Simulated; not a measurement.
Consider La.

```
La
1.0
     3.75000    0.00000    0.00000
    -1.87500    3.24760    0.00000
     0.00000    0.00000    6.07000
La
2
Direct
  0.66667 0.33333 0.75000
  0.33333 0.66667 0.25000
```

Space group P6₃/mmc; computed pressure about −3 GPa in this cell.

Theory: Kohn-Sham DFT of a periodic cell, LDA, built-in PAW.

What will maps of the valence pseudo-density and electron localisation function show?

Answer. La–La (3.75 Å): the density is about 0.09 e/Å³ at the midpoint; the ELF is about 0.10 at the midpoint; no localised pair shows between them.

Does the calculation give a band gap?

Answer. It has no gap at the Fermi level in this calculation.

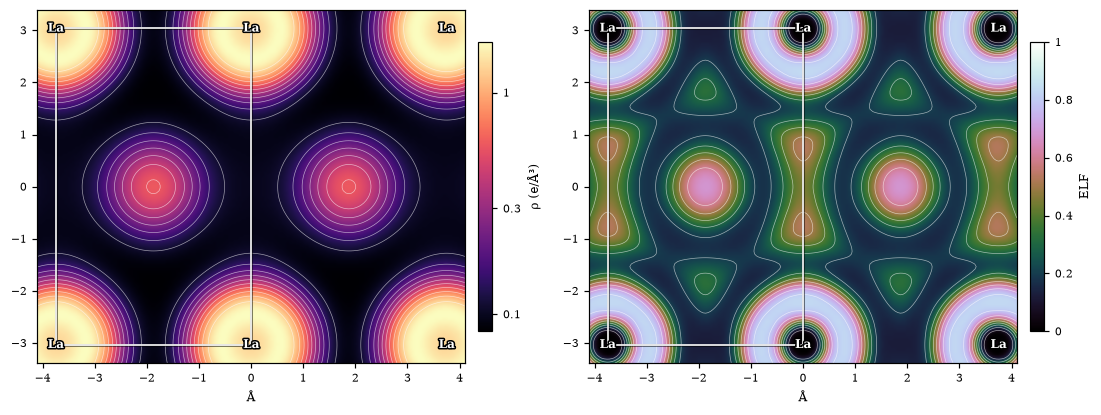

Computed valence pseudo-density and electron localisation function on the (010) plane of the conventional cell, in this order. 

The density is the valence pseudo-density of a PAW calculation; it isn't the true density close to the nuclei.

Cost: the run behind this (2 atoms in its input) took 1.6 s on 2 threads of Arm Neoverse V1, with a peak memory of 0.3 GiB. Command: `dft run input.yaml --threads 2 --pin off --max-ram 5632MiB --backend cpu --events-out ev --progress --plain --runs-dir out`. The host was shared, and the program was a development build.
